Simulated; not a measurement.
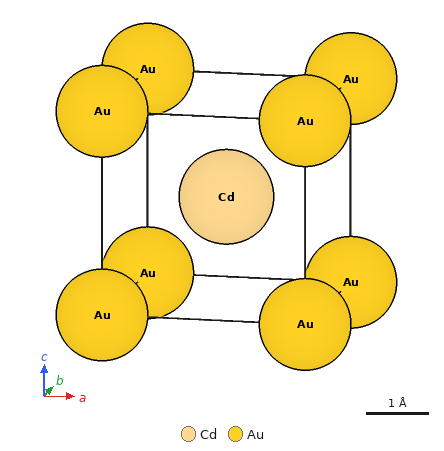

The crystal in a spheres-only representation, seen slightly off an axis. The frame is the conventional unit cell; atoms at its boundary are shown with their periodic copies. Cell: a = 3.39 Å, b = 3.39 Å, c = 3.39 Å, α = 90.00°, β = 90.00°, γ = 90.00°.

The structure was taken from a measured structure from the Crystallography Open Database. Earlier steps of the study may have refined or changed the cell and positions. It was run through an electronic-structure code as a DFT input.

> What structure is drawn here?

The formula is CdAu. Space group Pm-3m (No. 221), lattice primitive cubic. Prototype: caesium chloride (CsCl, B2) type. Cell content 1 Cd, 1 Au; Z = 1. Each Cd atom is coordinated by eight Au in a cubic arrangement at about 2.9 Å. Around each Au lie eight Cd in a cubic arrangement at about 2.9 Å.

Method used: unnamed code, DFT PBE, scalar-relativistic, plane waves, PAW. It ran with a cutoff energy of 420 eV, 12×12×12 k-points, Gaussian smearing of 0.1 eV, no spin polarisation.

> What is the electronic character?

No gap: in this calculation bands cross the Fermi level.

> How charged are the atoms, by the Bader scheme?

Cd +0.51 e; Au -0.51 e.

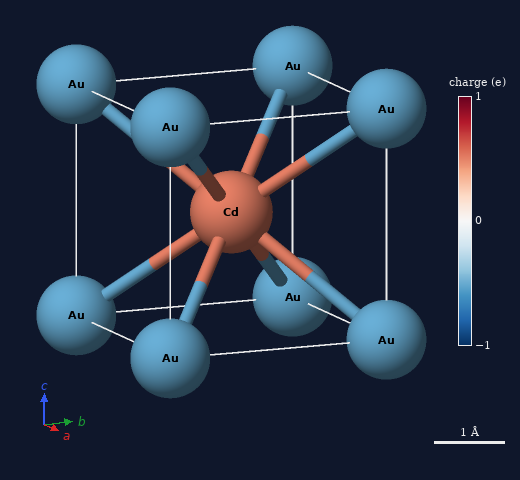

The atoms coloured by those charges. The run's cell of 2 atoms is drawn.

> Is this the optimised geometry for these settings?

Yes. All forces vanish to within 0.01 eV/Å. The pressure is 0.0 GPa, close to zero.

A run of the PBE single point behind this (2 atoms in its input) took 13 s on one thread of Intel Xeon Platinum 8559C (Emerald Rapids). Launch command: `dft run input.yaml --threads 1 --pin off --max-ram 2560MiB --backend cpu --events-out ev --progress --plain --runs-dir out`. The host was shared with other jobs. The program was a development build.
